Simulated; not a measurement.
Consider Sr2HN.

```yaml
crystal:
  lattice:
    - [3.72142, 0.00000, 0.00000]
    - [-1.86071, 3.22285, 0.00000]
    - [0.00000, 0.00000, 18.46786]
  atoms:
    - { symbol: Sr, position: [0.66667, 0.33333, 0.10097] }
    - { symbol: Sr, position: [0.33333, 0.66667, 0.43430] }
    - { symbol: Sr, position: [0.00000, 0.00000, 0.76764] }
    - { symbol: Sr, position: [0.00000, 0.00000, 0.23236] }
    - { symbol: Sr, position: [0.66667, 0.33333, 0.56570] }
    - { symbol: Sr, position: [0.33333, 0.66667, 0.89903] }
    - { symbol: H, position: [0.00000, 0.00000, 0.00000] }
    - { symbol: H, position: [0.66667, 0.33333, 0.33333] }
    - { symbol: H, position: [0.33333, 0.66667, 0.66667] }
    - { symbol: N, position: [0.33333, 0.66667, 0.16667] }
    - { symbol: N, position: [0.00000, 0.00000, 0.50000] }
    - { symbol: N, position: [0.66667, 0.33333, 0.83333] }
```

Space group R-3m; a structure from a database of computed crystals, not necessarily the ambient phase; changed on purpose from its base cell (shift of Sr1 along [0 0 1], its symmetry partners moved alike: +0.133 A in the relaxed cell; c/a of the conventional cell at fixed volume 4.9626); not relaxed (largest force 1.8 eV/Å); computed pressure about 5 GPa in this cell.

All numbers below come from DFT LDA, scalar-relativistic, plane waves, PAW.

Q: What can the converged valence pseudo-density and electron localisation function tell about the bonding?

A: Sr–N (2.47 Å): the density is about 0.33 e/Å³ at the midpoint; the ELF peaks at about 0.80 in the valence shell of N, 0.7 Å from its nucleus, and drops to about 0.15 between the two atoms; a largely ionic contact.
Sr–H (2.84 Å): the density is about 0.11 e/Å³ at the midpoint; the ELF climbs to about 1 towards the hydrogen.

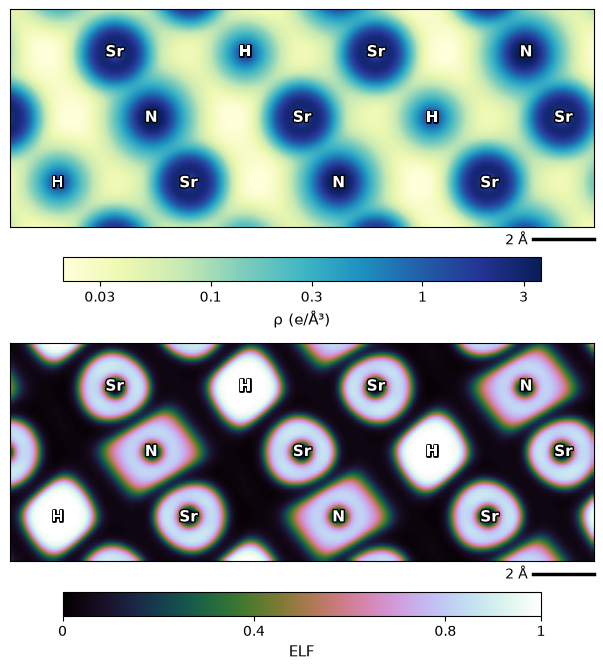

Computed valence pseudo-density and electron localisation function on the (110) plane of the conventional cell, in this order. 

Run time: the LDA single point behind this (4 atoms in its input) took 8 s of wall time on one thread of Arm Neoverse V2. Launch command: `dft run input.yaml --threads 1 --pin off --max-ram 2048MiB --backend cpu --events-out ev --progress --plain --runs-dir out`. The host was shared with other jobs. The program was a development build.
